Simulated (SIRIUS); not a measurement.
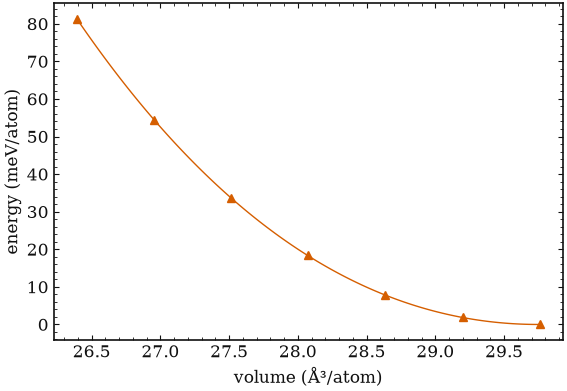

The plot gives the computed energy against volume for LuSb, space group Fm-3m (No. 225).

Cell as given: a = 4.298 Å, b = 4.298 Å, c = 4.298 Å, α = 60.00°, β = 60.00°, γ = 60.00°; 2 atoms.

Calculation (SIRIUS 7.12.0): all-electron LAPW DFT, no spin polarisation; energies at scaled volumes of the given cell, shape and fractions fixed, counted from the fit's minimum, third-order Birch-Murnaghan fit. Level: BLYP.

- k mesh: 8×8×8
- occupations: Fermi–Dirac
- smearing width: 0.05 eV
- potentials: all electron FP LAPW
- program settings: basis apw+lo standard, gk cutoff 3.51 1/bohr, pw cutoff 20 1/bohr

This calculation gives: equilibrium volume 29.75 Å³/atom and bulk modulus 56.5 GPa.

Now the level changes from BLYP to AM05. Predict the effect.

The equilibrium volume falls from 29.75 to 26.98 Å³/atom (−9.3 %) and the bulk modulus rises from 56.5 to 66.0 GPa (+17 %).

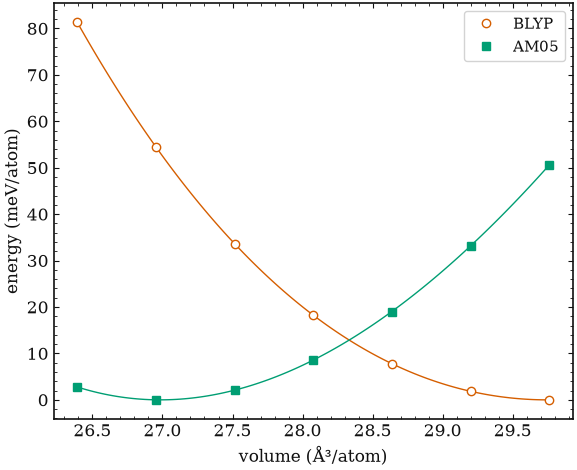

The two results together.

For BLYP, limits of the calculation: the fit and the printed pressures don't fully agree, or the minimum lies near the end of the range.

V0 and the bulk modulus come from third-order Birch–Murnaghan fits.

Wall times with 2 atoms in the input: AM05 equation of state, 11 min on one thread of Arm Neoverse V1; BLYP equation of state, 16 min on one thread of Arm Neoverse N1. The times give a sense of scale, and aren't a controlled comparison. The hosts were shared with other jobs, which can slow a run.
